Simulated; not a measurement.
Band-structure calculation, with input and output: MoTe$_{2}$ (part 2 of 2)

Continued. System: MoTe$_{2}$ (P2₁/m, 12 atoms in the cell). Method: DFT with r2SCAN, PAW plane waves, no spin polarisation; cutoff 500 eV, 4×8×2 k-mesh, cold smearing of 0.0186 eV. The structure derives from an entry of the Crystallography Open Database.

Geometry of the input (Å; fractional positions):
```
6.3051  0.0000  0.0000
0.0000  3.4553  0.0000
-0.9431  0.0000  13.7732
Te 0.5568  0.7500  0.3516
Te 0.4432  0.2500  0.6484
Te 0.5888  0.2500  0.1045
Te 0.4112  0.7500  0.8955
Te 0.0970  0.7500  0.1486
Te 0.9030  0.2500  0.8514
Mo 0.3181  0.7500  0.5066
Mo 0.6819  0.2500  0.4934
Te 0.0563  0.2500  0.3955
Te 0.9437  0.7500  0.6045
Mo 0.1833  0.2500  0.0074
Mo 0.8167  0.7500  0.9926
```

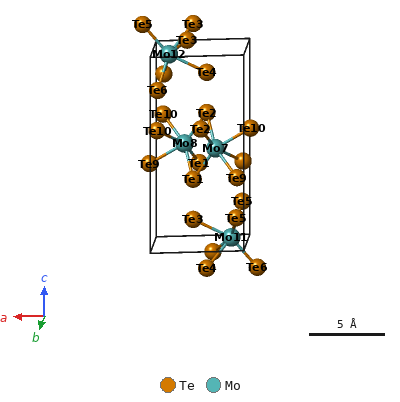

*The structure as given in the input (ball-and-stick view of the cell of the calculation, seen at an oblique angle; bonded neighbours outside the cell are drawn too; atoms are numbered from 1 in the order of the input).*

What the program printed, continued
```
SCF iter   1: F=—  HF=-75832.213891 eV  |F-HF|=—  |Δ(HF+E_count)|=         —  Δρ=1.79e-3  dr2=4.15e-2  dr2_τ=4.20e-3  ethr=2.16e-5  ⟨swp⟩=3.9  Hψ=17642  notcnv=0
preconditioner: auto → LDOS  [metal: Δε(μ)=0.008 eV  Ē_g=7.685 eV  σ=0.019 eV  W_gap=0.30  n_scr=82 (ndim 8)  ℏωp=18.2 eV  f_vac=0.029  D(μ)=6.68/eV (n_scr^D=30)  β→1.0]
SCF iter   2: F=—  HF=-75832.232844 eV  |F-HF|=—  |Δ(HF+E_count)|=   1.90e-2  S|Δr|=    0.00e0  Δρ=9.52e-4  dr2=7.85e-3  dr2_τ=7.84e-4  ethr=2.16e-5  ⟨swp⟩=3.3  Hψ=4830  notcnv=0
SCF iter   3: F=—  HF=-75832.232091 eV  |F-HF|=—  |Δ(HF+E_count)|=   7.53e-4  S|Δr|=    0.00e0  Δρ=5.16e-4  dr2=5.82e-3  dr2_τ=1.23e-4  ethr=4.27e-6  ⟨swp⟩=2.0  Hψ=6341  notcnv=0
SCF iter   4: F=—  HF=-75832.231811 eV  |F-HF|=—  |Δ(HF+E_count)|=   2.79e-4  S|Δr|=    0.00e0  Δρ=2.36e-4  dr2=1.31e-3  dr2_τ=4.98e-6  ethr=3.16e-6  ⟨swp⟩=1.0  Hψ=3330  notcnv=0
SCF iter   5: F=—  HF=-75832.231733 eV  |F-HF|=—  |Δ(HF+E_count)|=   7.81e-5  S|Δr|=    0.00e0  Δρ=8.75e-5  dr2=5.57e-5  dr2_τ=9.28e-7  ethr=7.09e-7  ⟨swp⟩=1.0  Hψ=3330  notcnv=0
SCF iter   6: F=—  HF=-75832.231583 eV  |F-HF|=—  |Δ(HF+E_count)|=   1.50e-4  S|Δr|=    0.00e0  Δρ=4.52e-5  dr2=1.36e-5  dr2_τ=2.22e-7  ethr=3.03e-8  ⟨swp⟩=2.0  Hψ=5664  notcnv=0
SCF iter   7: F=—  HF=-75832.231581 eV  |F-HF|=—  |Δ(HF+E_count)|=   1.70e-6  S|Δr|=    0.00e0  Δρ=1.32e-5  dr2=1.62e-6  dr2_τ=5.93e-8  ethr=7.41e-9  ⟨swp⟩=2.0  Hψ=4162  notcnv=0
SCF iter   8: F=—  HF=-75832.231581 eV  |F-HF|=—  |Δ(HF+E_count)|=   1.11e-7  S|Δr|=    0.00e0  Δρ=4.25e-6  dr2=1.12e-7  dr2_τ=7.14e-9  ethr=8.83e-10  ⟨swp⟩=2.0  Hψ=4137  notcnv=0
SCF iter   9: F=-75832.231581 eV  HF=-75832.231581 eV  |F-HF|=8.06e-9  |Δ(HF+E_count)|=   1.97e-8  S|Δr|=    0.00e0  Δρ=1.50e-6  dr2=1.22e-8  dr2_τ=9.16e-10  ethr=5.43e-11  ⟨swp⟩=10.1  Hψ=20728  notcnv=0
SCF 1 converged in 9 iterations: F = -75832.231581 eV  dr2 = 1.22e-8
  greatest PAW one-centre occupation: 0.997 electrons in one spin orbital (limit 2), on the Te atom at site 5 (counted from 0), in its partial waves of l = 2
NSCF: frozen V_eff on 71 k-points
SCF converged after 9 iterations
Stability not checked: this state was not tested for a lower state beside it, because cold or Methfessel-Paxton smearing, or corrected tetrahedra, fill the levels in a way that the test cannot read (fill_not_monotonic; see scf.lower_state_search)
Free energy (F): -75832.231581 eV
Harris-Foulkes:  -75832.231581 eV  (|F-HF|=8.06e-9)
Internal energy: -75832.231401 eV  (E = F + TS)
E sigma→0 (E₀):  -75832.231521 eV
Entropy (-TS):   -0.000180 eV (-0.015 meV/atom)
Fermi energy:    12.610764 eV
Step filling:    the computed levels leave a gap of 0.0087 eV = 0.5 smearing widths at the electron count; against every level under it full and every level over it empty, smearing changes F+E_penalty+E_count by +0.049 meV and its σ→0 estimate by +0.109 meV
--- Per-component energies (eV) ---
  E_band       = -2445.949150
  E_kinetic    = 3215.696385
  E_local      = -15073.082053  (includes V_loc(G=0)·N_el)
  E_nonlocal   = -1908.377207
  E_hartree    = 8418.043981
  E_xc         = -1639.942784
  E_vxc        = -1923.674372  (∫ρ·V_xc dr)
  E_paw        = -50364.140955  (= ΣΔE_a)
  E_vpaw       = -3714.577413  (= ΣTr[D̂ρ^β])
  E_aug_tail   = -0.000290  (compensation charges beyond the density's cutoff)
  E_vtau       = 121.975416  (kinetic-family band-sum trace: ∫τ·v_τ [+ j·A + Jᵃ·Aᵃ] dr)
  E_ewald      = -18481.822507
  E_core_change = 1.394029  (= ΣΔE_core)
  E_smearing   = -0.000180  (= −TS)
  E_closure    = 0.000000  (closes the sum)
  Σ components = -75832.231581   (vs F -75832.231581, Δ=0.00e0)
--- Forces (eV/Å), atoms counted from 1 ---
  atom   1  Te     0.04671691    -0.00000000    -0.02102162
  atom   2  Te    -0.04671691     0.00000000     0.02102162
  atom   3  Te    -0.00510779     0.00000000     0.07643217
  atom   4  Te     0.00510779    -0.00000000    -0.07643217
  atom   5  Te     0.02698588     0.00000000     0.06145753
  atom   6  Te    -0.02698588    -0.00000000    -0.06145753
  atom   7  Mo     0.29830054    -0.00000000     0.03191408
  atom   8  Mo    -0.29830054     0.00000000    -0.03191408
  atom   9  Te    -0.07145341    -0.00000000    -0.12163316
  atom  10  Te     0.07145341     0.00000000     0.12163316
  atom  11  Mo    -0.19237738     0.00000000     0.01285902
  atom  12  Mo     0.19237738    -0.00000000    -0.01285902
  max |Σ_I F_I| component: 2.95e-17 eV/Å
--- Stress (GPa, compression-positive) ---
        3.313280      -0.000000       0.094519
       -0.000000       3.690341       0.000000
        0.094519       0.000000       2.893855
  P = ⅓ Tr σ = 3.2992 GPa (32.992 kbar)
--- Band table (eV; the first three rows and the last of 30) ---
  k-point 0: bands = ["-50.4635", "-50.4379", "-50.3972", "-50.3700", "-25.3759", "-25.3639", "-25.3582", "-25.3564", "-25.3424", "-25.3293", "-25.3247", "-25.3215", "-25.3200", "-25.3169", "-25.3123", "-25.2929", "-25.2907", "-25.2856", "-25.2821", "-25.2813", "-25.2780", "-25.2586", "-25.2500", "-25.2456", "-25.2386", "-25.2330", "-25.2222", "-25.2193", "-25.2022", "-25.1969", "-25.1864", "-25.1838", "-25.1819", "-25.1671", "-25.1449", "-25.1429", "-25.1318", "-25.1306", "-25.1178", "-25.1139", "-25.1069", "-25.0956", "-25.0820", "-25.0779", "-23.9957", "-23.9716", "-23.8756", "-23.8736", "-23.8511", "-23.8471", "-23.7046", "-23.6967", "-23.6764", "-23.6683", "-23.5367", "-23.5085", "-1.2181", "-0.8818", "-0.2189", "0.3381", "0.8025", "1.0092", "1.0139", "1.2740", "6.3279", "6.5028", "6.6447", "7.2295", "7.6891", "7.8568", "8.1214", "8.2959", "8.8981", "9.8125", "9.8705", "9.9079", "9.9129", "9.9193", "10.1262", "10.5392", "10.6623", "10.7089", "11.1167", "11.2201", "11.5757", "11.8019", "11.9142", "12.0883", "12.1487", "12.4535", "12.6871", "12.6980", "13.1232", "13.3800", "13.5188", "13.6166", "13.8309", "14.5768", "14.7330", "14.8093", "14.9764", "15.5312", "15.7761", "15.8316", "15.9623", "16.1448", "16.2623", "16.4398", "17.5448", "17.6984", "18.1864"]
  k-point 1: bands = ["-50.4635", "-50.4379", "-50.3972", "-50.3700", "-25.3759", "-25.3639", "-25.3582", "-25.3564", "-25.3423", "-25.3293", "-25.3247", "-25.3215", "-25.3200", "-25.3169", "-25.3123", "-25.2929", "-25.2907", "-25.2856", "-25.2821", "-25.2813", "-25.2780", "-25.2586", "-25.2500", "-25.2456", "-25.2386", "-25.2330", "-25.2222", "-25.2193", "-25.2022", "-25.1969", "-25.1864", "-25.1838", "-25.1819", "-25.1671", "-25.1449", "-25.1429", "-25.1318", "-25.1306", "-25.1178", "-25.1139", "-25.1070", "-25.0956", "-25.0820", "-25.0780", "-23.9957", "-23.9716", "-23.8756", "-23.8736", "-23.8511", "-23.8471", "-23.7046", "-23.6967", "-23.6764", "-23.6683", "-23.5367", "-23.5085", "-1.1041", "-1.0688", "0.0821", "0.1099", "0.8262", "0.8389", "1.2064", "1.2243", "6.4348", "6.4838", "6.9461", "6.9820", "7.4047", "7.5345", "8.2720", "8.4939", "9.3954", "9.5505", "9.8480", "9.8662", "9.8773", "9.9082", "10.2940", "10.3381", "10.6417", "10.7983", "11.0588", "11.1470", "11.7366", "11.7743", "11.8410", "11.8929", "12.5354", "12.5591", "12.5594", "12.5695", "13.1404", "13.2633", "13.5373", "13.6014", "14.2135", "14.4384", "14.8305", "14.8442", "14.8596", "14.9361", "16.0563", "16.0576", "16.1056", "16.1381", "16.1735", "16.1810", "17.6985", "17.9467", "18.1603"]
  k-point 2: bands = ["-50.4600", "-50.4343", "-50.3987", "-50.3716", "-25.3736", "-25.3620", "-25.3585", "-25.3560", "-25.3398", "-25.3262", "-25.3259", "-25.3231", "-25.3200", "-25.3188", "-25.3111", "-25.2933", "-25.2920", "-25.2864", "-25.2841", "-25.2821", "-25.2768", "-25.2589", "-25.2509", "-25.2465", "-25.2348", "-25.2294", "-25.2242", "-25.2214", "-25.1984", "-25.1933", "-25.1884", "-25.1859", "-25.1826", "-25.1692", "-25.1456", "-25.1428", "-25.1327", "-25.1322", "-25.1173", "-25.1134", "-25.1068", "-25.0960", "-25.0815", "-25.0774", "-23.9894", "-23.9656", "-23.8991", "-23.8746", "-23.8618", "-23.8352", "-23.7301", "-23.7020", "-23.6819", "-23.6532", "-23.5375", "-23.5093", "-1.0282", "-0.6931", "-0.0908", "0.4484", "0.8966", "1.0927", "1.1352", "1.3893", "6.5186", "6.6986", "6.8226", "7.3363", "7.7296", "8.0615", "8.2261", "8.2717", "8.8055", "9.4137", "9.4722", "9.6069", "9.7735", "10.0279", "10.1425", "10.2099", "10.6104", "10.6913", "10.7099", "11.1122", "11.3229", "11.5542", "11.5979", "11.6516", "11.9673", "12.3419", "12.3523", "12.4821", "12.6212", "12.8528", "13.8580", "13.9967", "14.0457", "14.4601", "14.6278", "14.6688", "14.8807", "14.9336", "15.0966", "15.2849", "15.5381", "16.0003", "16.0365", "16.1991", "17.7846", "17.8710", "18.8385"]
  k-point 29: bands = ["-50.4236", "-50.4236", "-50.3972", "-50.3972", "-25.3779", "-25.3779", "-25.3415", "-25.3415", "-25.3378", "-25.3378", "-25.3319", "-25.3319", "-25.3044", "-25.3044", "-25.3008", "-25.3008", "-25.2975", "-25.2975", "-25.2861", "-25.2861", "-25.2661", "-25.2661", "-25.2507", "-25.2507", "-25.2337", "-25.2337", "-25.2075", "-25.2075", "-25.1980", "-25.1980", "-25.1837", "-25.1837", "-25.1713", "-25.1713", "-25.1468", "-25.1468", "-25.1372", "-25.1372", "-25.1127", "-25.1127", "-25.1010", "-25.1010", "-25.0769", "-25.0769", "-24.0229", "-24.0229", "-23.9992", "-23.9992", "-23.7792", "-23.7792", "-23.7514", "-23.7514", "-23.5990", "-23.5990", "-23.5705", "-23.5705", "1.0847", "1.0847", "1.1904", "1.1904", "1.5044", "1.5044", "1.5733", "1.5733", "6.2853", "6.2853", "6.3622", "6.3622", "7.3592", "7.3592", "7.4816", "7.4816", "8.7004", "8.7004", "8.9501", "8.9501", "9.7266", "9.7266", "9.8080", "9.8080", "10.0736", "10.0736", "10.1464", "10.1464", "10.5677", "10.5677", "10.6590", "10.6590", "11.4460", "11.4460", "11.5348", "11.5348", "13.7997", "13.7997", "13.8194", "13.8194", "14.3996", "14.3996", "14.4990", "14.4990", "14.9898", "14.9898", "15.1328", "15.1328", "16.1218", "16.1218", "16.2626", "16.2626", "17.5343", "17.5343", "17.7314"]
--- Löwdin populations: 12 sites ---
  site symbol       q [e]
     0     Te     15.8648
     1     Te     15.8648
     2     Te     15.9517
     3     Te     15.9517
     4     Te     15.8596
     5     Te     15.8596
     6     Mo     13.9988
     7     Mo     13.9988
     8     Te     15.9444
     9     Te     15.9444
    10     Mo     13.9988
    11     Mo     13.9988
  spilling = 0.004152 (of n_electrons = 184.000000)
```

Summary

```tsv
quantity	value
outcome	converged
space group (tolerance 0.01 Å)	P2₁/m (11)
electrons treated	184
free energy	−75832.2316 eV
Fermi energy	12.611 eV
pressure	3.30 GPa
electronic character	metal
largest force (length of the vector)	0.300 eV/Å
hardware	1 thread of Arm Neoverse V2, 24 GiB of memory available, shared host
wall time	4.3 min
peak memory	1.8 GiB
```
